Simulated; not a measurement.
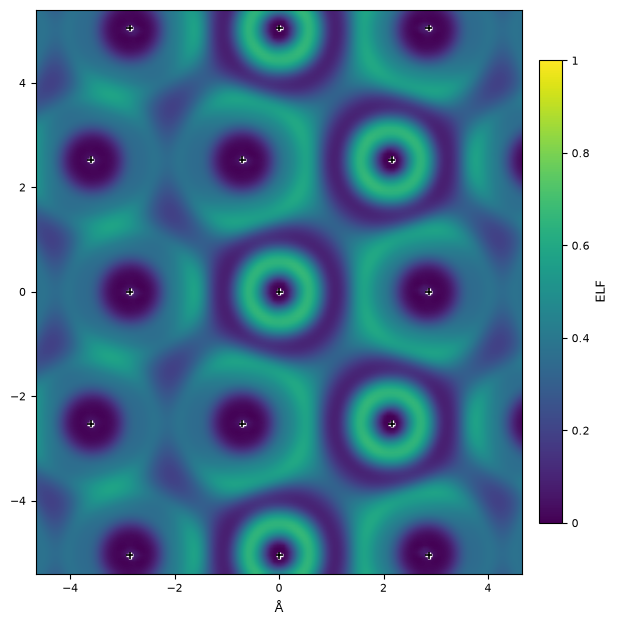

The electron localisation function on a plane through atoms (crosses mark nuclei in the plane).

All numbers below come from DFT r2SCAN, scalar-relativistic, plane waves, PAW.

Candidates:
A. ZnSe, a = 4.01 Å, b = 4.01 Å, c = 5.67 Å, α = 90.00°, β = 90.00°, γ = 90.00°. Space group Imm2; changed on purpose from its base cell (all Se atoms moved +0.312 Å, as atom 2 along Cartesian [0 1 0]); not relaxed (largest force 1.6 eV/Å); computed pressure about 3 GPa in this cell.
B. Ge, a = 2.75 Å, b = 5.12 Å, c = 2.79 Å, α = 90.00°, β = 90.00°, γ = 90.00°. Space group Cmmm; a cell that goes back to a database of computed crystals (as listed there, or changed since), not necessarily the ambient phase; computed pressure about −3 GPa in this cell.
C. TiGe$_{2}$, a = 5.03 Å, b = 8.62 Å, c = 8.75 Å, α = 90.00°, β = 90.00°, γ = 90.00°. Space group Fddd; computed without spin polarisation.

Which candidate gave the map?

Answer. Candidate C: TiGe$_{2}$ on the (101) plane of the conventional cell, which holds Ti and Ge. Ti–Ge (2.62 Å): the ELF is about 0.40 at the midpoint. Ge–Ge (2.63 Å): the ELF reaches about 0.60 near the midpoint.

Wall times: r2SCAN single point (2 runs), 10 to 36 s each; r2SCAN cell relaxation (6 atoms), 11 min. They ran on one thread of various Arm Neoverse and Intel Xeon processors. This isn't a like-for-like benchmark. The hosts were shared, so the times are rough. The program was a development build.
